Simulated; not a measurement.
# Molecular dynamics, with input and output: EuCuP (part 1 of 7)

EuCuP (disordered cell, 18 atoms in the cell), computed with DFT PBEsol, scalar-relativistic, plane waves, PAW, spin-polarised.

The structure derives from a Materials Project entry. It belongs to a series of runs on one base structure; here: quench, thermostat set-point from 2400 to 300 K. Figures and captions count atoms from 1; the log counts them from 0 in places.

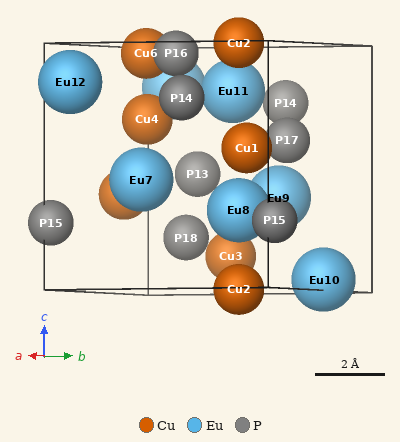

Fig. 1: The input geometry (spheres-only view of the cell of the calculation, seen at an oblique angle; atoms are numbered from 1 in the order of the input).

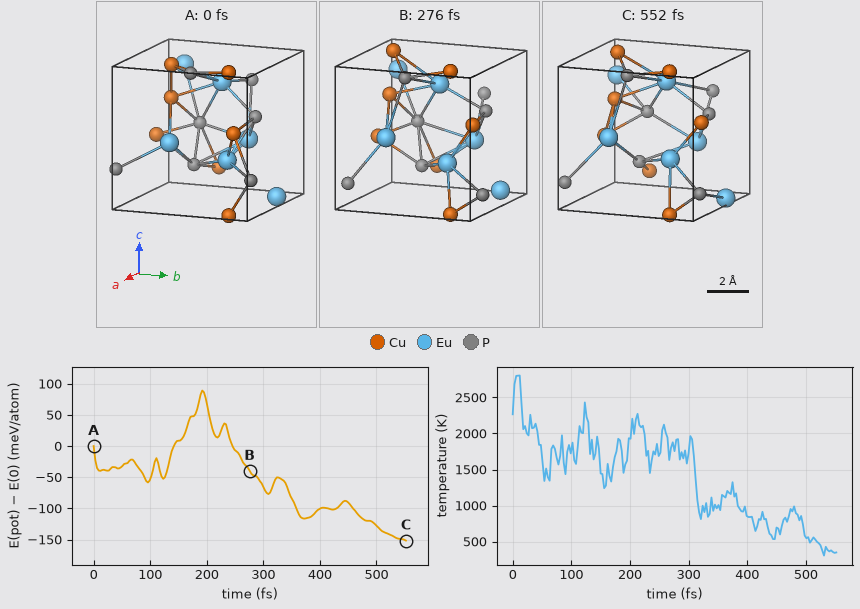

Fig. 2: Frames of the molecular dynamics (ball-and-stick, simulation cell, seen slightly off an axis) above the curves, on which the letters mark them. The trajectory kept here has 185 frames over 552 fs. The temperature starts at 2267 K, ranges from 306 to 2805 K and averages 919 K over the second half. The potential energy ends 151.6 meV/atom below its first value. With the common drift removed, the root-mean-square displacement is 0.66 Å, and Cu1 has moved furthest (1.34 Å).

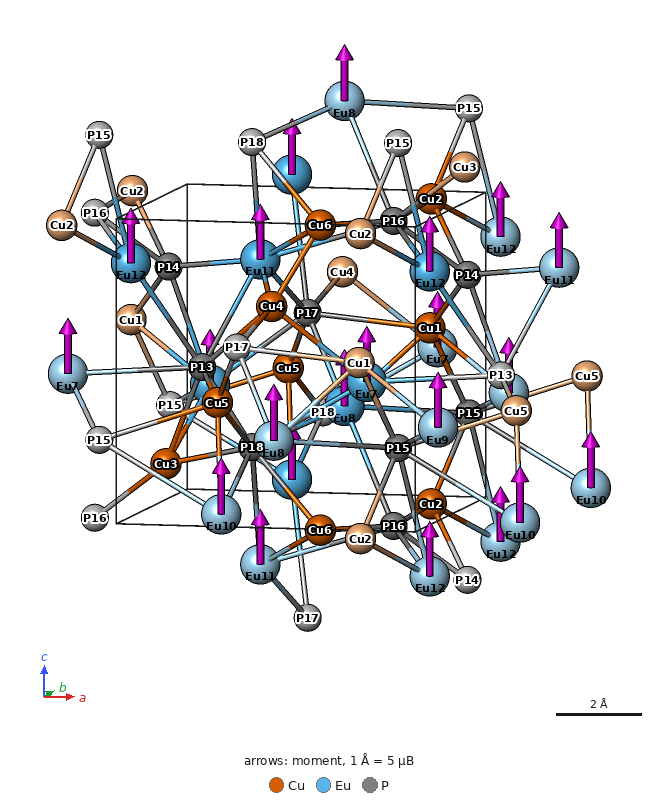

Fig. 3: Magnetic moments of the sites as pink arrows (ball-and-stick view of the cell of the calculation, seen slightly off an axis; neighbours outside the cell are drawn fainter; atoms are numbered from 1 in the order of the input); small moments hardly show. The run is collinear, so the axis drawn is arbitrary. Site moments: Eu8 (6.80 μB); Eu10 (6.79 μB); Eu7 (6.70 μB); Eu9 (6.67 μB); Eu11 (6.65 μB); Eu12 (6.64 μB); P13 (−0.07 μB), among others. They are counted near the atoms and needn't add up to the moment of the cell.

These pictures come from the run below.

**Input file**
```yaml
crystal:
  lattice:
    - [7.2570712728, 0.0, 0.0]
    - [0.0, 7.2570712728, 0.0]
    - [0.0, 0.0, 7.2570712728]
  atoms:
    - { symbol: Cu, position: [0.8513074439, 0.8353274179, 0.5702992975] }
    - { symbol: Cu, position: [0.8631459937, 0.8057415237, 0.9968317475] }
    - { symbol: Cu, position: [0.0708149962, 0.401931365, 0.152908175] }
    - { symbol: Cu, position: [0.4691920844, 0.2140235582, 0.7006850986] }
    - { symbol: Cu, position: [0.3278442571, 0.0447889472, 0.4012236537] }
    - { symbol: Cu, position: [0.6169744819, 0.2780707203, 0.964056592] }
    - { symbol: Eu, position: [0.761677119, 0.3230671951, 0.4489192672], spin: 7.36 }
    - { symbol: Eu, position: [0.6016784306, 0.6847492329, 0.3246480232], spin: 7.36 }
    - { symbol: Eu, position: [0.1578726463, 0.6572738098, 0.3860464062], spin: 7.36 }
    - { symbol: Eu, position: [0.3624593434, 0.951627379, 0.0462235033], spin: 7.36 }
    - { symbol: Eu, position: [0.3532845565, 0.5429116952, 0.8146167845], spin: 7.36 }
    - { symbol: Eu, position: [0.0192720197, 0.1248401283, 0.8409543612], spin: 7.36 }
    - { symbol: P, position: [0.211662074, 0.3193003822, 0.4832680962] }
    - { symbol: P, position: [0.0266891434, 0.6265181773, 0.7726112676] }
    - { symbol: P, position: [0.9424958098, 0.0027336161, 0.2732464323] }
    - { symbol: P, position: [0.8097039515, 0.4999253907, 0.9577511211] }
    - { symbol: P, position: [0.4443897637, 0.8278335304, 0.6096233267] }
    - { symbol: P, position: [0.3731502601, 0.3427496609, 0.2224032962] }
basis:
  ecutwfc: 420
kpoints:
  mp_grid: { grid: [1, 1, 1] }
hamiltonian:
  xc: pbesol
scf:
  occupations: { method: gaussian, width: 0.1 }
  lower_state_search: "off"
  convergence: { dr2_threshold: 1.0e-06 }
output:
  forces: true
  stress: true
  eigenvalues: true
  populations: true
magnetization:
  spin_polarized: true
md:
  timestep: 3.0
  n_steps: 184
  ensemble: nvt_langevin
  friction: 0.04
  temperature: 2400
  initial_velocities: maxwell_boltzmann
  seed: 663253
  temperature_schedule: [{ n_steps: 184, end_temperature: 300 }]
```

Run as:
```bash
dft run input.yaml --threads 8 --pin off --max-ram 14336MiB --backend cpu --events-out ev --progress --plain --runs-dir out
```

**Output**
```
Warning: md: disabling space-group detection — thermal motion breaks the input geometry's symmetry, so no spatial operation reduces the k-mesh or symmetrises the density; time reversal is kept, so that k and −k are solved as one point where they differ and the mesh holds both, and exact exchange and, on two spinor components, a DFT+U term hold to it where the run has them: on two components no moment then forms, and a state that bears one, which a typed moment (crystal.atoms[].spin; refused beside efield: under a hybrid functional) reaches, can lie lower, under hf by electronvolts; crystal.symmetry.detect: false (a key that needs symmetry detection or time reversal refuses this as the deck is read) with time_reversal: false beside it drops time reversal too
Warning: scf.convergence.dr2_threshold = 1e-6 eV is looser than this run's default, which is 1e-7 eV or tighter. The error in the forces grows as the threshold's square root, so leave the key out unless less accurate forces are enough
Warning: output.stress: scf.convergence.dr2_threshold = 1e-6 eV is looser than the 1.8e-9 eV advised for a printed stress (1e-10 eV for each atom of the cell: 18). What an SCF threshold leaves in a stress goes as its square root, and in the free energy as the threshold itself, and one threshold admits the most on a small cell: of the crystals measured, under no hybrid functional and no lock of the moments, on runs that ended without the residual-converged pass, on stresses that held no estimate of that error, the worst erred by over 100 MPa in a component at 1e-7 eV an atom and by under 5 at 1e-10. Set scf.convergence.dr2_threshold to 1.8e-9 eV or tighter. The threshold is an SCF's pass mark: one that does not reach it within its budget of iterations ends unconverged, or closes short of it on a stop that the run arms, and scf.convergence.dr2_threshold's page says what that costs each kind of run
Eu: projections on atomic orbitals take those of the free atom [Kr 4d10] 4f7 5s2 5p6 5d0 6s2, of charge +0.00 (hamiltonian.pseudopotentials.projection_atoms); the dataset's partial waves leave at most 1.0e-3 of an orbital's norm unspanned inside its sphere
Engine: dft, aarch64-unknown-linux-gnu
Pseudopotentials: kind: paw
Pseudopotential: Cu, paw, valence charge 19, recommended cutoff 420 eV (normal), Cu.paw
Pseudopotential: Eu, paw, valence charge 17, recommended cutoff 420 eV (normal), Eu.paw
Pseudopotential: P, paw, valence charge 5, recommended cutoff 420 eV (normal), P.paw
Functional definition: PBEsol
  exchange = pbesol_x
  correlation = pbesol_c
Crystal: 18 atoms, lattice volume = 382.194 Å³
Basis set: ecut = 420 eV, 7497 PW (Γ), exchange–correlation on 100×100×100 points (8 copies of the dense FFT grid, shifted against one another)
Bands: 175, of which v1, the nominal top of the filled ones, is band 123 counted from 1 (122 counted from 0)
Symmetry: 1 space group operations
k-points: 1
Non-local potential: Cu, projectors of the file, l = 0: 3, l = 1: 2, l = 2: 3, l = 3: 1
Non-local potential: Eu, projectors of the file, l = 0: 3, l = 1: 2, l = 2: 2, l = 3: 3
Non-local potential: P, projectors of the file, l = 0: 2, l = 1: 2, l = 2: 2
PAW form: soft (Blöchl's): semilocal exchange-correlation on the pseudo side does not see the compensation charge
PAW frozen core: Cu, regenerated for the run's functional, and the local potential with it (the file was generated under x = pbe(κ = 0.804, μ = 0.2195149727645171), c = pbe(β = 0.06672455060314922))
PAW frozen core: Eu, regenerated for the run's functional, and the local potential with it (the file was generated under x = pbe(κ = 0.804, μ = 0.2195149727645171), c = pbe(β = 0.06672455060314922))
PAW frozen core: P, regenerated for the run's functional, and the local potential with it (the file was generated under x = pbe(κ = 0.804, μ = 0.2195149727645171), c = pbe(β = 0.06672455060314922))
PAW one-centre angular grid: Cu, 590 points (default); XC on 64 Gauss nodes
PAW one-centre angular grid: Eu, 590 points (default); XC on 64 Gauss nodes
PAW one-centre angular grid: P, 110 points (default); XC on 64 Gauss nodes
Initial density: superposition of atomic densities (chi_scale 0.1, normalization cell)
Starting moments: Σ|m| = 44.16 μB on 6 of 18 sites
Initial wavefunctions: pseudopotential atomic-orbital guess
Functional: x = pbesol(κ = 0.804, μ = 0.12345679012345678), c = pbesol(β = 0.046)
```

The PBEsol dynamics run behind this (18 atoms in its input) took 11 min of wall time on 8 threads of Arm Neoverse V1, with a peak memory of 0.67 GiB. The host was shared with other jobs. The program was a development build.
